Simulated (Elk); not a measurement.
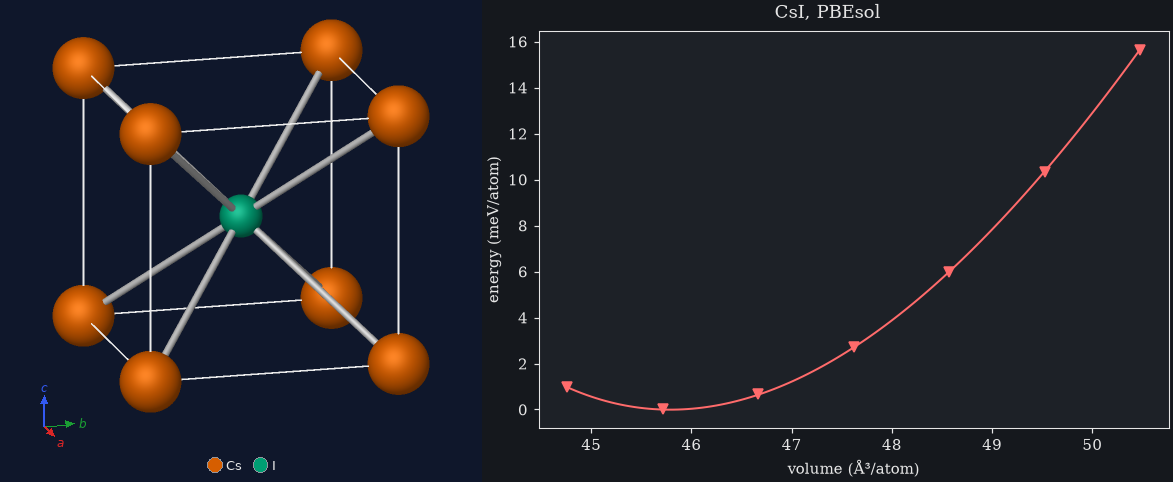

Method: all-electron LAPW DFT, no spin polarisation; energies at scaled volumes of the given cell, shape and fractions fixed, counted from the fit's minimum, third-order Birch-Murnaghan fit (Elk 11.2.3 (patched build)). Level: PBEsol.

- k mesh: 6×6×6
- occupations: Fermi–Dirac
- smearing width: 0.05 eV
- potentials: APW+lo converged
- program settings: rgkmax 10

Cell as given: a = 4.567 Å, b = 4.567 Å, c = 4.567 Å, α = 90.00°, β = 90.00°, γ = 90.00°; 2 atoms.

Energy against volume for CsI, space group Pm-3m (No. 221). The conventional cell is drawn beside the plot.

A third-order Birch–Murnaghan fit gives V0 = 45.79 Å³/atom, B0 = 12.9 GPa and B′ = 5.5. The energy is 0.97 meV/atom at volume 44.76 Å³/atom and 15.64 meV/atom at 50.48 Å³/atom; the lowest computed point is at volume 45.71 Å³/atom (0.00 meV/atom).

Run time: the PBEsol equation of state behind this (2 atoms in its input) took 1.7 min of wall time on 4 threads of AMD EPYC 9R45 (Zen 5). Launch command: `OMP_NUM_THREADS=4 elk`. The host was shared with other jobs.
